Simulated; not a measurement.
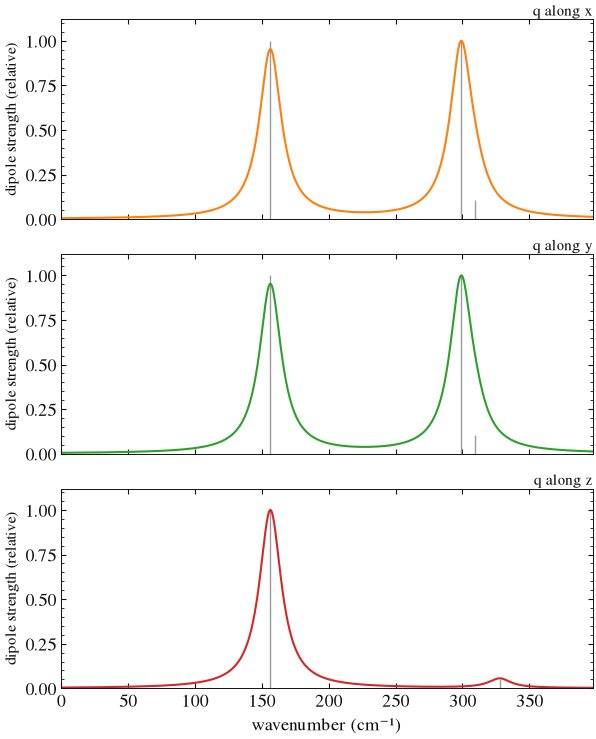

The plot gives the computed polar optical modes, transverse and longitudinal, for each direction of approach to the zone centre for HfS₂, space group P-3m1 (No. 164). Lines are broadened by Lorentzians of 20 cm⁻¹ full width; each panel is scaled to its strongest line.

The given structure:
```
Hf S
1.0
     3.53957    0.00000    0.00000
    -1.76979    3.06536    0.00000
     0.00000    0.00000    5.58561
Hf S
1 2
Direct
  0.00000 0.00000 0.00000
  0.66667 0.33333 0.74034
  0.33333 0.66667 0.25966
```

Method: optical phonons of an insulator on the approach to the zone centre along x, y and z with the field of polar modes, imaginary frequencies are negative; plane waves with PAW datasets. Level: LDA, no spin polarisation.

```csv
setting,value
wave cutoff,420 eV
k mesh,12×12×6
occupations,fixed
pressure,1 GPa
```

Question: Where do the polar lines stronger than 2 % of the strongest lie for each direction?

Answer: Along x the polar lines lie at 156.5, 298.9, 309.6 cm⁻¹; along y the polar lines lie at 156.5, 298.9, 309.6 cm⁻¹; along z the polar lines lie at 156.5, 327.8 cm⁻¹.

Limits of the calculation: a crossing between the sampled k points may be missed; response not fully shown to be converged on the k mesh.

The computed values:

| at | frequency (cm⁻¹) | degeneracy | dipole strength ((D/Å)²/amu) |
| --- | --- | --- | --- |
| x | 156.5 | 1 | 23.4 |
| x | 265.4 | 2 | 0 |
| x | 298.9 | 1 | 23.4 |
| x | 309.6 | 1 | 2.47 |
| x | 338.9 | 1 | 0 |
| y | 156.5 | 1 | 23.4 |
| y | 265.4 | 2 | 0 |
| y | 298.9 | 1 | 23.4 |
| y | 309.6 | 1 | 2.47 |
| y | 338.9 | 1 | 0 |
| z | 156.5 | 2 | 46.8 |
| z | 265.4 | 2 | 0 |
| z | 327.8 | 1 | 2.47 |
| z | 338.9 | 1 | 0 |

Cost: the LDA phonon run behind this took 15 min of wall time on one thread of Intel Xeon at 2.5 GHz (Skylake/Cascade Lake), with a peak memory of 1.8 GiB. The command was `dft run input.yaml --threads 1 --pin off --max-ram 3072MiB --backend cpu --events-out ev --progress --plain --runs-dir out`. The host was shared with other jobs. The program was a development build.
